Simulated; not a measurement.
## Geometry relaxation, with input and output: Ni$_{3}$Si (part 2 of 2)

Ni$_{3}$Si (Pm-3m, 4 atoms in the cell); DFT PBE, scalar-relativistic, plane waves, PAW, no spin polarisation; cutoff 420 eV, 14×14×14 k-mesh, Gaussian smearing of 0.1 eV. The structure comes from a database or a generator, so it may or may not be a known phase.

Geometry of the input (Å; fractional positions):
```
3.5049  0.0000  0.0000
0.0000  3.5049  0.0000
0.0000  0.0000  3.5049
Si 0.0000  0.0000  0.0000
Ni 0.0000  0.5000  0.5000
Ni 0.5000  0.0000  0.5000
Ni 0.5000  0.5000  0.0000
```

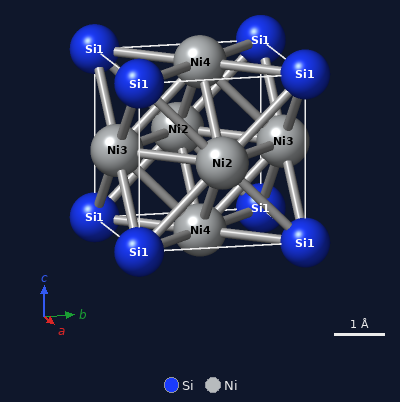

*The geometry at step 2 of the log (ball-and-stick view of the cell of the calculation, seen slightly off an axis; atoms are numbered from 1 in the order of the input).*

What the program printed, continued:
```
SCF iter   1: F=—  HF=-18156.805911 eV  |F-HF|=—  |Δ(HF+E_count)|=         —  Δρ=9.46e-5  dr2=2.29e-6  ethr=3.95e-9  ⟨swp⟩=2.0  Hψ=17944  notcnv=0
preconditioner: auto → Kerker (q_TF=auto, 2.867 Å⁻¹)  [metal: Δε(μ)=0.018 eV  Ē_g=7.344 eV  σ=0.100 eV  W_gap=0.10  n_scr=18 (ndim 8)  ℏωp=33.0 eV  f_vac=0.001  D(μ)=2.04/eV (n_scr^D=18)]
SCF iter   2: F=—  HF=-18156.805847 eV  |F-HF|=—  |Δ(HF+E_count)|=   6.34e-5  Δρ=2.78e-5  dr2=2.32e-7  ethr=3.95e-9  ⟨swp⟩=2.2  Hψ=6138  notcnv=0
iter 3 did not close the SCF: its close was put off for the readings that it lacked (scf_convergence_deferred on its scf_iter line)
SCF iter   3: F=-18156.805847 eV  HF=-18156.805847 eV  |F-HF|=1.53e-8  |Δ(HF+E_count)|=   7.56e-8  Δρ=8.38e-6  dr2=2.57e-8  ethr=4.00e-10  ⟨swp⟩=1.2  Hψ=4343  notcnv=0
iter 4 did not close the SCF: its close was put off for the readings that it lacked (scf_convergence_deferred on its scf_iter line)
SCF iter   4: F=-18156.805847 eV  HF=-18156.805847 eV  |F-HF|=3.10e-9  |Δ(HF+E_count)|=   4.11e-9  Δρ=3.57e-6  dr2=5.41e-9  ethr=4.43e-11  ⟨swp⟩=2.0  Hψ=5954  notcnv=0
iter 5 did not close the SCF: its close was put off for the readings that it lacked (scf_convergence_deferred on its scf_iter line)
SCF iter   5: F=-18156.805847 eV  HF=-18156.805847 eV  |F-HF|=3.89e-10  |Δ(HF+E_count)|=  6.00e-10  Δρ=7.57e-7  dr2=4.20e-10  ethr=9.32e-12  ⟨swp⟩=2.0  Hψ=4702  notcnv=0
SCF iter   6: F=-18156.805847 eV  HF=-18156.805847 eV  |F-HF|=1.09e-11  |Δ(HF+E_count)|=  1.53e-10  Δρ=1.36e-7  dr2=1.27e-11  ethr=1.00e-12  ⟨swp⟩=5.0  Hψ=22232  notcnv=0
SCF 3 converged in 6 iterations: F = -18156.805847 eV  dr2 = 1.27e-11
  greatest PAW one-centre occupation: 1.001 electrons in one spin orbital (limit 2), on the Ni atom at site 1 (counted from 0), in its partial waves of l = 1
relax step   3: F+E_penalty+E_count = -18156.80584723 eV  Δ(F+E_penalty+E_count) = -1.465e-6 eV  max|allowed force component| = 1.392e-29 eV/Å  Δτ_max = 0.0000 Å  P = +0.001 GPa  Ω = 43.107 Å³  energy of the carried Pulay correction = -1.731e-5 eV  (6 SCF iters, accepted)
Initial wavefunctions: pseudopotential atomic-orbital guess (no wavefunctions were taken with the density)
iter 1 solved again at ethr=2.42e-7 eV; its pass at ethr=3.10e-3 eV (dr2=1.40e-4 eV) is discarded
SCF iter   1: F=—  HF=-18156.805929 eV  |F-HF|=—  |Δ(HF+E_count)|=         —  Δρ=2.61e-6  dr2=1.13e-9  ethr=2.42e-7  ⟨swp⟩=3.0  Hψ=26323  notcnv=0
eigensolver tolerance schedule: the retry pair's looser diagonalisation over-reported the residual by 123838.97 of it (diagonalisation noise at an unbounded share of the residual, at the tolerance the schedule requests for it); recorded, not acted on — ethr = c·dr2/N_el stays at c = 1.0e-1
SCF iter   2: F=—  HF=-18156.805864 eV  |F-HF|=—  |Δ(HF+E_count)|=   6.51e-5  Δρ=1.10e-6  dr2=1.72e-10  ethr=1.95e-12  ⟨swp⟩=3.4  Hψ=11366  notcnv=0
SCF iter   3: F=—  HF=-18156.805864 eV  |F-HF|=—  |Δ(HF+E_count)|=  1.09e-10  Δρ=9.96e-7  dr2=2.65e-10  ethr=1.00e-12  ⟨swp⟩=2.5  Hψ=6910  notcnv=0
iter 4 did not close the SCF: its close was put off for the readings that it lacked (scf_convergence_deferred on its scf_iter line)
SCF iter   4: F=-18156.805864 eV  HF=-18156.805864 eV  |F-HF|=3.64e-12  |Δ(HF+E_count)|=  3.64e-11  Δρ=2.01e-7  dr2=5.83e-12  ethr=1.00e-12  ⟨swp⟩=1.5  Hψ=4452  notcnv=0
iter 5 did not close the SCF: its close was put off for the readings that it lacked (scf_convergence_deferred on its scf_iter line)
SCF iter   5: F=-18156.805864 eV  HF=-18156.805864 eV  |F-HF|=3.64e-12  |Δ(HF+E_count)|=  7.28e-12  Δρ=1.00e-7  dr2=3.09e-12  ethr=1.00e-12  ⟨swp⟩=1.0  Hψ=4200  notcnv=0
iter 6 did not close the SCF: its close was put off for the readings that it lacked (scf_convergence_deferred on its scf_iter line)
SCF iter   6: F=-18156.805864 eV  HF=-18156.805864 eV  |F-HF|=1.09e-11  |Δ(HF+E_count)|=  3.64e-12  Δρ=7.78e-8  dr2=1.74e-12  ethr=1.00e-12  ⟨swp⟩=1.0  Hψ=4200  notcnv=0
iter 7 did not close the SCF: its close was put off for the readings that it lacked (scf_convergence_deferred on its scf_iter line)
SCF iter   7: F=-18156.805864 eV  HF=-18156.805864 eV  |F-HF|=0.00e0  |Δ(HF+E_count)|=    0.00e0  Δρ=3.78e-8  dr2=3.99e-13  ethr=1.00e-12  ⟨swp⟩=1.0  Hψ=4200  notcnv=0
SCF iter   8: F=-18156.805864 eV  HF=-18156.805864 eV  |F-HF|=7.28e-12  |Δ(HF+E_count)|=  7.28e-12  Δρ=4.63e-9  dr2=5.51e-15  ethr=1.00e-12  ⟨swp⟩=3.1  Hψ=15887  notcnv=0
SCF 4 converged in 8 iterations: F = -18156.805864 eV  dr2 = 5.51e-15
relax step   4: F+E_penalty+E_count = -18156.80586401 eV  Δ(F+E_penalty+E_count) = -1.678e-5 eV  max|allowed force component| = 8.579e-30 eV/Å  Δτ_max = 0.0000 Å  P = +0.000 GPa  Ω = 43.107 Å³  stress off target by 1.49e-4 GPa  SCF on the basis re-selected at this cell (its energy is not comparable with the rows above)  (8 SCF iters)
basis re-selected at this cell: Δ(F+E_penalty+E_count) = -1.678e-5 eV, ΔP = -0.000 GPa vs the last step (what re-selecting the basis moved, of the pressure what is left beyond the Pulay correction that the steps carried, after the strain that the cell walked since its last selection, with what the two solves' SCF thresholds leave and, on support functions, any second-order correction that the steps lacked; it is no measure of the basis error at this ecutwfc). This SCF's stress stands 1.49e-4 GPa from its target on what of the cell is left free (relax.cell.stress_tol is 5.00e-2 GPa) and its largest allowed force component is 8.58e-30 eV/Å (relax.f_tol is 1.00e-2 eV/Å): within both
SCF converged after 8 iterations
Free energy (F): -18156.805864 eV
Harris-Foulkes:  -18156.805864 eV  (|F-HF|=7.28e-12)
Internal energy: -18156.795665 eV  (E = F + TS)
E sigma→0 (E₀):  -18156.800764 eV
Entropy (-TS):   -0.010199 eV (-2.550 meV/atom)
Fermi energy:    17.510862 eV
--- Per-component energies (eV) ---
  E_band       = -844.873831
  E_kinetic    = 895.849193
  E_local      = -11627.938458  (includes V_loc(G=0)·N_el)
  E_nonlocal   = 1931.856749
  E_hartree    = 4958.696181
  E_xc         = -313.170791
  E_vxc        = -379.745292  (∫ρ·V_xc dr)
  E_paw        = -5403.884217  (= ΣΔE_a)
  E_vpaw       = -1582.289944  (= ΣTr[D̂ρ^β])
  E_aug_tail   = 0.001554  (compensation charges beyond the density's cutoff)
  E_ewald      = -8598.205876
  E_smearing   = -0.010199  (= −TS)
  E_closure    = -0.000000  (closes the sum)
  Σ components = -18156.805864   (vs F -18156.805864, Δ=0.00e0)
--- Forces (eV/Å), atoms counted from 1 ---
  atom   1  Si     0.00000000     0.00000000     0.00000000
  atom   2  Ni     0.00000000     0.00000000    -0.00000000
  atom   3  Ni     0.00000000     0.00000000    -0.00000000
  atom   4  Ni     0.00000000     0.00000000    -0.00000000
  max |Σ_I F_I| component: 1.62e-29 eV/Å
--- Stress (GPa, compression-positive) ---
        0.000149       0.000000       0.000000
        0.000000       0.000149       0.000000
        0.000000       0.000000       0.000149
  P = ⅓ Tr σ = 0.0001 GPa (0.001 kbar)
--- Band table (eV; the first three rows and the last of 120) ---
  k-point 0: bands = ["-85.6790", "-85.6432", "-85.6432", "-46.1509", "-46.1509", "-46.1509", "-46.0945", "-46.0945", "-46.0945", "-45.9326", "-45.9326", "-45.9326", "5.5178", "12.5788", "13.4199", "13.4199", "13.9450", "13.9450", "13.9450", "15.9552", "15.9552", "15.9552", "16.5654", "16.5654", "16.5654", "16.8838", "16.8838", "17.2183", "17.5445", "17.5445", "17.5445", "22.2984", "23.7999", "23.7999", "28.0069"]
  k-point 1: bands = ["-85.6786", "-85.6436", "-85.6432", "-46.1500", "-46.1500", "-46.1496", "-46.0948", "-46.0948", "-46.0946", "-45.9341", "-45.9332", "-45.9332", "5.5778", "12.5927", "13.3315", "13.4628", "13.9397", "13.9397", "13.9625", "15.8128", "15.8128", "15.9359", "16.3651", "16.6553", "16.6553", "16.8850", "16.8982", "17.1934", "17.5446", "17.6509", "17.6509", "22.4507", "23.7876", "23.9855", "27.8189"]
  k-point 2: bands = ["-85.6774", "-85.6447", "-85.6432", "-46.1472", "-46.1472", "-46.1460", "-46.0957", "-46.0957", "-46.0948", "-45.9383", "-45.9351", "-45.9351", "5.7559", "12.5603", "13.1161", "13.5880", "13.9213", "13.9213", "14.0137", "15.5814", "15.5814", "15.8799", "16.0065", "16.7061", "16.7061", "16.8520", "16.8865", "17.1203", "17.5448", "17.9993", "17.9993", "22.6709", "23.7510", "24.6088", "27.1780"]
  k-point 119: bands = ["-85.6550", "-85.6550", "-85.6550", "-46.1750", "-46.1750", "-46.1750", "-46.0992", "-46.0406", "-46.0406", "-46.0406", "-45.9004", "-45.9004", "9.3249", "13.1980", "13.1980", "13.1980", "13.7287", "13.7287", "13.7287", "15.2917", "15.2917", "15.2917", "16.0531", "16.0531", "16.0531", "16.2669", "16.2669", "17.0161", "17.3064", "17.3064", "17.3064", "18.7201", "21.4918", "21.4918", "21.4918"]
--- Relaxed structure (3 steps of the walk, 3 accepted, 1 SCFs on fresh bases) ---
  F+E_penalty+E_count = -18156.80586401 eV   max|allowed force component| = 8.579e-30 eV/Å   (the final SCF, on the basis selected at the relaxed cell)
  cell:  # Å, volume = 43.1073 Å³
    - [3.5063093254867805, -3.811736348266405e-34, -1.0030885127016853e-36]
    - [-3.831798118520438e-34, 3.5063093254867805, -1.2839532962581572e-34]
    - [-3.009265538105056e-36, -1.2839532962581572e-34, 3.5063093254867805]
  atoms:
    - { symbol: Si, position: [1.0732371003136732e-37, 6.707731856844591e-39, 1.7887284989913907e-38] }
    - { symbol: Ni, position: [-3.577456998374564e-38, 0.5, 0.5] }
    - { symbol: Ni, position: [0.5, -2.235910576981259e-39, 0.5] }
    - { symbol: Ni, position: [0.5, 0.5, -2.6830927490863614e-38] }
```

Trajectory as extended XYZ (Å, eV, eV/Å), 4 frames, from step=1 to step=4:
```
4
Lattice="3.5049 0.0000 0.0000 0.0000 3.5049 0.0000 0.0000 0.0000 3.5049" Properties=species:S:1:pos:R:3:forces:R:3 step=1 energy=-18156.80582 pressure_GPa=0.26
Si    0.0000    0.0000    0.0000    0.0000   0.0000   0.0000
Ni    0.0000    1.7524    1.7524    0.0000   0.0000   0.0000
Ni    1.7524    0.0000    1.7524    0.0000   0.0000   0.0000
Ni    1.7524    1.7524    0.0000    0.0000   0.0000   0.0000
4
Lattice="3.5056 0.0000 0.0000 0.0000 3.5056 0.0000 0.0000 0.0000 3.5056" Properties=species:S:1:pos:R:3:forces:R:3 step=2 energy=-18156.80585 pressure_GPa=0.12
Si    0.0000    0.0000    0.0000    0.0000   0.0000   0.0000
Ni    0.0000    1.7528    1.7528    0.0000   0.0000   0.0000
Ni    1.7528    0.0000    1.7528    0.0000   0.0000   0.0000
Ni    1.7528    1.7528    0.0000    0.0000   0.0000   0.0000
4
Lattice="3.5063 0.0000 0.0000 0.0000 3.5063 0.0000 0.0000 0.0000 3.5063" Properties=species:S:1:pos:R:3:forces:R:3 step=3 energy=-18156.80585 pressure_GPa=0.00
Si    0.0000    0.0000    0.0000    0.0000   0.0000   0.0000
Ni    0.0000    1.7532    1.7532    0.0000   0.0000   0.0000
Ni    1.7532    0.0000    1.7532    0.0000   0.0000   0.0000
Ni    1.7532    1.7532    0.0000    0.0000   0.0000   0.0000
4
Lattice="3.5063 0.0000 0.0000 0.0000 3.5063 0.0000 0.0000 0.0000 3.5063" Properties=species:S:1:pos:R:3:forces:R:3 step=4 energy=-18156.80586 pressure_GPa=0.00
Si    0.0000    0.0000    0.0000    0.0000   0.0000   0.0000
Ni    0.0000    1.7532    1.7532    0.0000   0.0000   0.0000
Ni    1.7532    0.0000    1.7532    0.0000   0.0000   0.0000
Ni    1.7532    1.7532    0.0000    0.0000   0.0000   0.0000
```

Key numbers:

| quantity | value |
| --- | --- |
| outcome | converged |
| space group (tolerance 0.01 Å) | Pm-3m (221) |
| electrons treated | 58 |
| free energy | −18156.8059 eV |
| Fermi energy | 17.511 eV |
| gap on the k-point mesh | none (metallic) |
| pressure | 0.00 GPa |
| final volume | 43.11 Å³ |
| largest force (length of the vector) at the end | under 0.001 eV/Å |
| final cell | a = 3.506 Å, b = 3.506 Å, c = 3.506 Å, α = 90.00°, β = 90.00°, γ = 90.00° |
| hardware | 1 thread of Intel Xeon @ 2.50GHz (Skylake/Cascade Lake), 189 GiB of memory available, shared host |
| wall time | 90 s |
| peak memory | 0.46 GiB |

Remarks:

The run has no spin polarisation, so a magnetic state may lie lower.
